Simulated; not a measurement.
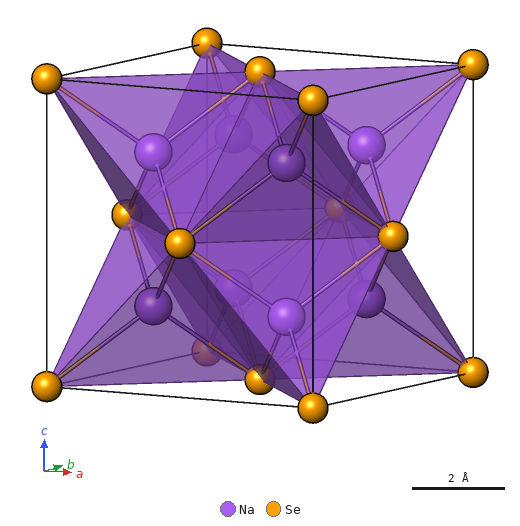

The starting point is a symmetric starting cell of Na2Se. Style: polyhedral. Shown: the conventional cell (4 times the calculation's cell), from a free direction. Lengths and directions refer to the drawn axes.

Computed with DFT PBEsol, scalar-relativistic, plane waves, PAW. (plane-wave cutoff 420 eV; k-point mesh 8 × 8 × 8; occupations gaussian; smearing width 0.02 eV; no spin polarisation)

Now this is done to it. All lengths are scaled by −0.5 % (volume −1.4 %), the atoms keeping their fractional coordinates. No relaxation follows. The starting cell wasn't computed here and needn't be at equilibrium, so the pressure needn't be due to the change alone.

What does the calculation give for the changed structure?

Among the bonded contacts that change: Na–Se 2.948 → 2.935 Å. The space group stays Fm-3m (No. 225). The pressure is −0.1 GPa (not all of it need come from the change, since the unchanged cell can be under pressure at this level too). All forces vanish by symmetry.

Timing: the PBEsol single point behind this (3 atoms in its input) took 5.3 s on one thread (processor not recorded). The command was `dft run input.yaml --threads 1 --pin off --max-ram 1331MiB --backend cpu --events-out ev --progress --plain --runs-dir out`. The program was a development build.
